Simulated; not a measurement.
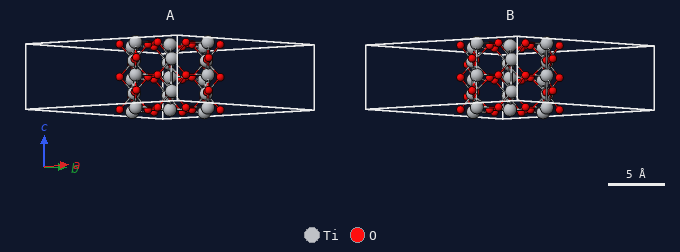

Two geometries of a wire of composition TiO$_{2}$, drawn at one scale. One is the start of a relaxation, the other its converged end. The picture is a ball-and-stick view of the 2 repeat of the cell, with the vacuum cut short (origin shifted), seen from a free direction.

All numbers below come from an electronic-structure code, DFT PBEsol, scalar-relativistic, plane waves, PAW. Settings: plane-wave cutoff 420 eV; k-point mesh 1 × 1 × 11; occupations gaussian; smearing width 0.05 eV; no spin polarisation; cell relaxed at fixed a, b, alpha, beta, gamma; force threshold 0.02 eV/Å; at most 45 steps.

> Which one is relaxed?

Structure B is the relaxed one. Case: wire along [0 0 1], 27 atoms a period. The largest moves relative to the structure's centre, 0.41 Å, are those of O atoms. Largest moves by element: O 0.41 Å, Ti 0.15 Å. Along the periodic axis the drawn cell goes c 5.878 → 5.775 Å (−1.8 %). Some distances before and after: O–Ti 1.976 → 1.776 Å, O–Ti 1.942 → 2.092 Å, O–Ti 1.976 → 1.837 Å, O–Ti 1.942 → 1.812 Å. Among the angles between lasting bonds that change: Ti–O–Ti 98.3° → 87.3°, Ti–O–Ti 98.3° → 105.6°, Ti–O–Ti 98.3° → 91.9°. After 7 accepted moves (9 points after the start) the energy has fallen by 4.447 eV per cell of the calculation. The largest force component goes from 2.9 to 0.012 eV/Å. At 2 points the geometry stayed and the basis and grid were re-selected for the new cell (energy shift of 20.6 meV per cell of the calculation at most each time).

Cost: the PBEsol cell relaxation behind this (27 atoms in its input) took 6.1 min on 4 threads of Arm Neoverse V2, with a peak memory of 3.9 GiB. Command: `dft run input.yaml --threads 4 --pin off --max-ram 11264MiB --backend cpu --events-out ev --progress --plain --runs-dir out`. The host was shared with other jobs. The program was a development build.
